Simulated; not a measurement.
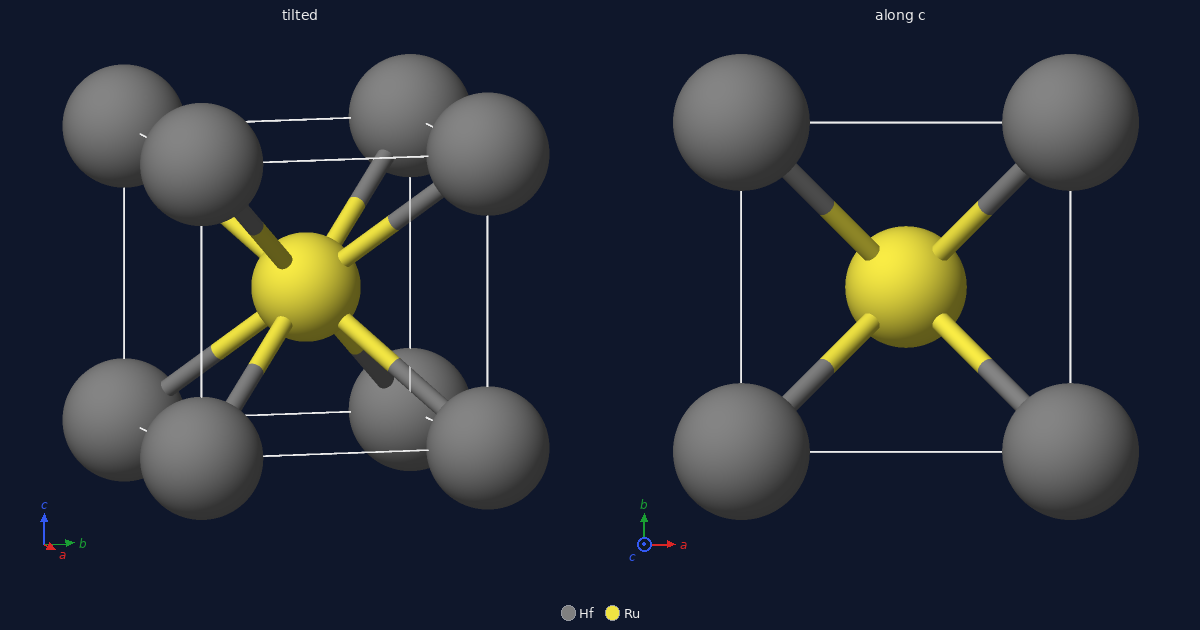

Structure drawing (ball-and-stick), viewed slightly off an axis and along the c axis. The frame is the conventional unit cell; atoms at its boundary are shown with their periodic copies.

HfRu, caesium chloride (CsCl, B2) type, space group Pm-3m (No. 221), a = 3.248 Å, b = 3.248 Å, c = 3.248 Å, α = 90.00°, β = 90.00°, γ = 90.00°. Starting structure: a structure as deposited in the Crystallography Open Database. Earlier steps of the study may have refined or changed the cell and positions. The program was used for an electronic-structure calculation on it.

This one geometry was computed with an electronic-structure code (DFT, plane waves, PAW) at four levels of theory: r2SCAN, PBE, LDA and PBE with spin-orbit coupling.

Which level gives the highest pressure at this volume, and what does that say about its equilibrium volume?

Highest: PBE (0.0 GPa) and PBE with spin-orbit coupling (-0.2 GPa), which points to the largest equilibrium volume. Lowest, with the smallest volume: LDA (-12.2 GPa). Levels within 0.5 GPa of each other can't be told apart.

How does the band gap change with the level of theory?

All levels give a metal.

Collect the results in a table.

| level | cutoff (eV) | k-mesh of the run's cell | gap (eV) | pressure (GPa) |
| --- | --- | --- | --- | --- |
| r2SCAN | 500 | 14×14×14 | metal | -3.2 |
| PBE | 420 | 14×14×14 | metal | 0.0 |
| LDA | 420 | 14×14×14 | metal | -12.2 |
| PBE with spin-orbit coupling | 420 | 14×14×14 | metal | -0.2 |

Gaps are taken on the k-mesh, the band path or extra points of each run.

Wall times with 2 atoms in the input: PBE single point, 25 s; LDA single point, 26 s; r2SCAN single point, 40 s; PBE single point with spin-orbit coupling, 75 s. They ran on one thread of Arm Neoverse V1. Launch command: `dft run input.yaml --threads 1 --pin off --max-ram 2560MiB --backend cpu --events-out ev --progress --plain --runs-dir out`. Each time covers all that its run computed. The hosts were shared, so the times are rough. The program was a development build.
